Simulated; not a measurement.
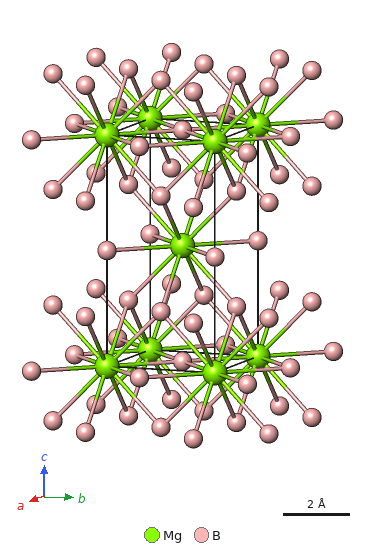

The starting point is a symmetric starting cell of MgB3 (made from another compound by putting B in place of Al). A ball-and-stick model of the conventional cell (2 times the calculation's cell), seen slightly off an axis. Lengths and directions refer to the drawn axes.

All numbers below come from DFT PBEsol, scalar-relativistic, plane waves, PAW. (plane-wave cutoff 420 eV; k-point mesh 18 × 18 × 18; occupations gaussian; smearing width 0.1 eV; no spin polarisation)

Now this is done to it. The cell is strained by +5.6 % along c and −3.4 % across it (volume −1.4 %), the atoms keeping their fractional coordinates. No relaxation follows. The starting cell wasn't computed here and needn't be at equilibrium, so the pressure needn't be due to the change alone.

**Predict the response.**

The pressure is −21.4 GPa (not all of it need come from the change, since the unchanged cell can be under pressure at this level too). The principal stresses (compression positive) are −21.6 GPa along c and −21.4 GPa across it. All forces vanish by symmetry. Some distances before and after: B–Mg 2.517 → 2.425 to 2.551 Å. The space group stays I4/mmm (No. 139).

The changed structure in the same view:

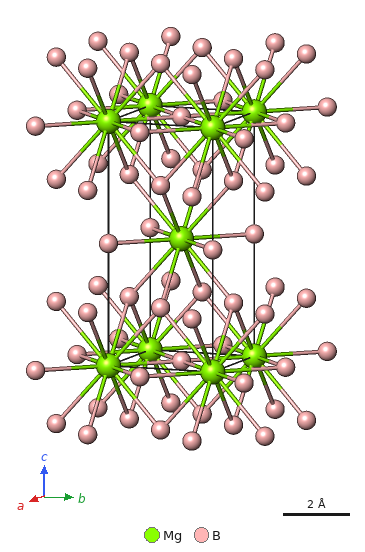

Time and hardware: the PBEsol single point behind this (4 atoms in its input) took 16 s (wall time) on one thread (processor not recorded). Launch command: `dft run input.yaml --threads 1 --pin off --max-ram 1331MiB --backend cpu --events-out ev --progress --plain --runs-dir out`. The program was a development build.
